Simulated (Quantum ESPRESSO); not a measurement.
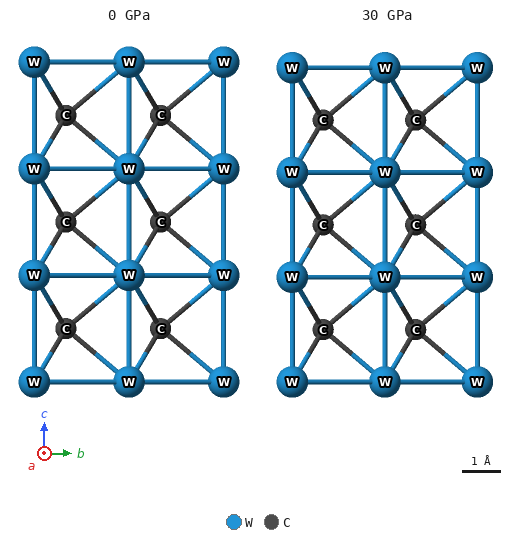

Solid WC (set up in P-6m2), relaxed (cell and atoms) at several target pressures. The picture shows the first and the last member. The picture is a ball-and-stick view of the cell of the calculation, repeated 1 × 2 × 3 with one cell outlined, seen along the a axis.

Computed with Quantum ESPRESSO 7.5: PBEsol, GBRV 1.5 PBEsol. (plane-wave cutoff 870.8 eV; k-point mesh 10 × 10 × 9; occupations fermi-dirac; smearing width 0.05 eV; no spin polarisation)

```csv
pressure (GPa),volume (Å³/atom),a (Å),c (Å)
0,10.307,2.901,2.828
2,?,?,?
5,10.185,2.888,2.819
10,10.069,2.877,2.810
20,9.857,2.854,2.794
30,9.667,2.834,2.779
```

**Fill in the missing row.**

Murnaghan's form V = V₀(1 + B′P/B₀)^(−1/B′), with V₀ = 10.307 Å³ from the row at zero pressure, fits the other rows with B₀ = 408 GPa and B′ = 4.21 (largest miss 0.001 Å³). At 2 GPa it gives 10.307 × (1 + 4.21 × 2/408)^(−1/4.21) = 10.257 Å³ per atom. The calculation gives 10.257 Å³/atom (a = 2.896 Å, c = 2.825 Å). The estimate is right to the digits shown. From the first member to the last: W–W 2.901 → 2.834 Å, W–W 2.828 → 2.779 Å, C–W 2.192 → 2.147 Å.

The whole series:

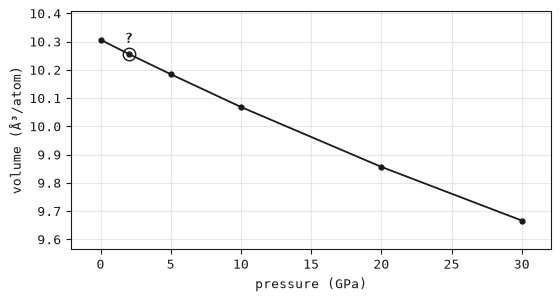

Whether another phase lies lower wasn't checked.

Time and hardware: 6 timed runs behind this (PBEsol cell relaxation; inputs of 2 atoms) took 50 to 74 s of wall time each (median 63 s), on 2 MPI ranks of Arm Neoverse V1. Launch command: `OMP_NUM_THREADS=1 mpirun -n 2 pw.x -nk 2 -in pw.in > pw.out`. The hosts were shared with other jobs.
